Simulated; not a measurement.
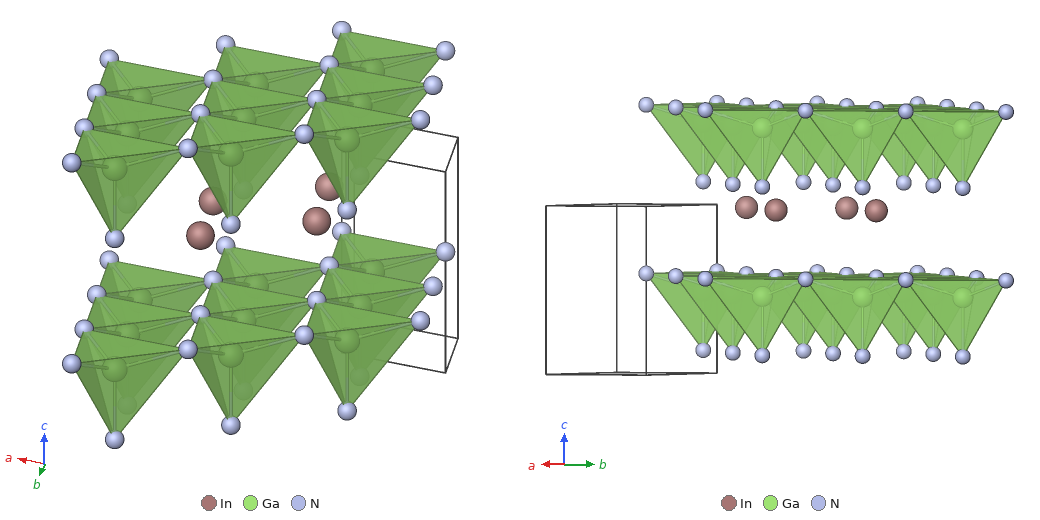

Polyhedra are drawn about Ga (bonds: Ga–N below 2.3 Å); other atoms are plain spheres. Two views of the same piece.

InGaN₂ (space group P3m1, No. 156): coordinates from a relaxation with DFT, PBE, plane waves, PAW.

Sharing among the drawn polyhedra:

```
site        polyhedron  corner-sharing neighbours  edge-sharing  face-sharing   bond (Å)
  Ga  GaN4 tetrahedron                          6             0             0  1.95–2.05
```

They form layers of corner-sharing tetrahedra parallel to (001). Their corner atoms also have In as close neighbours (those links are not drawn).

Run time: the PBE relaxation behind this (4 atoms in its input) took 13 s of wall time on 2 threads of Arm Neoverse V2, with a peak memory of 0.42 GiB. The host was shared, so the time is rough. The program was a development build.
